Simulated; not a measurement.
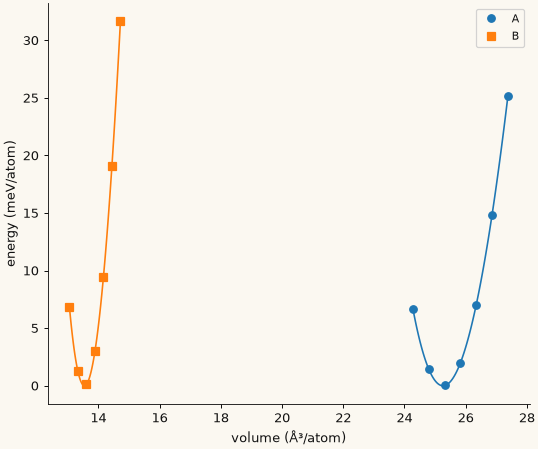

The figure compares two calculations of the energy against volume, each curve from its own zero. The first is for CaSe, space group Fm-3m (No. 225).

The cell holds 2 atoms.

How it was computed, with an electronic-structure code: all-electron LAPW DFT, no spin polarisation; energies at scaled volumes of the given cell, shape and fractions fixed, counted from the fit's minimum, third-order Birch-Murnaghan fit. Level: PBEsol.

| setting | value |
| --- | --- |
| k mesh | 8×8×8 |
| occupations | Fermi–Dirac |
| smearing width | 0.05 eV |
| potentials | all electron LAPW, scalar relativistic |
| program settings | basis error eV/atom 0.0005 |

In the second, Se is replaced by O on all its sites, which gives CaO in the same structure. The second calculation uses k mesh 10×10×10.

Q: Which of A and B is the second calculation, and what did the change do?

A: B. The equilibrium volume falls from 25.26 to 13.54 Å³/atom (−46 %) and the bulk modulus rises from 52.1 to 115.4 GPa (+121 %).

V0 and the bulk modulus come from third-order Birch–Murnaghan fits.

Timing: of two timed runs behind this (PBEsol equation of state; inputs of 2 atoms), the shorter needed 35 s of wall time and the longer 48 s, on one thread of Arm Neoverse V2 or Intel Xeon Platinum 8375C (Ice Lake). The hosts were shared, so the times are rough. The program was a development build.
